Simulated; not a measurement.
System: P (space group R-3m).

Calculation: plane-wave DFT, no spin polarisation; energies at scaled volumes of the given cell, shape and fractions fixed, counted from the fit's minimum, third-order Birch-Murnaghan fit. All runs: no spin polarisation.

- k mesh: 9×9×9
- occupations: Fermi–Dirac
- smearing width: 0.05 eV
- potentials: built-in PAW

Settings that differ: r2SCAN: density cutoff 2000 eV, wave cutoff 500 eV; LDA: density cutoff 1680 eV, wave cutoff 420 eV.

Predict the energy against volume, with one curve for each functional. The cases: r2SCAN; LDA.

The fitted equilibrium volumes, smallest first, are LDA 15.611, r2SCAN 16.265 Å³/atom. The fitted bulk moduli, smallest first, are r2SCAN 91.4, LDA 95.1 GPa.

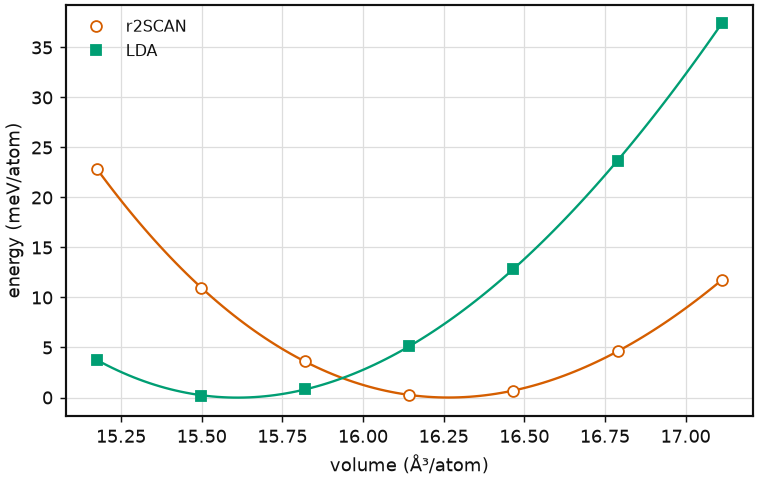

Caveats: the atomic fractions, and in a volume scan the shape, are frozen while scaling, which makes layered, chain and framework solids too stiff.

Time and hardware: 16 timed runs behind this (inputs of 2 atoms) took 0.97 to 20 s of wall time each (median 2.6 s), on 2 threads of Arm Neoverse V1. The hosts were shared, and the program was a development build.
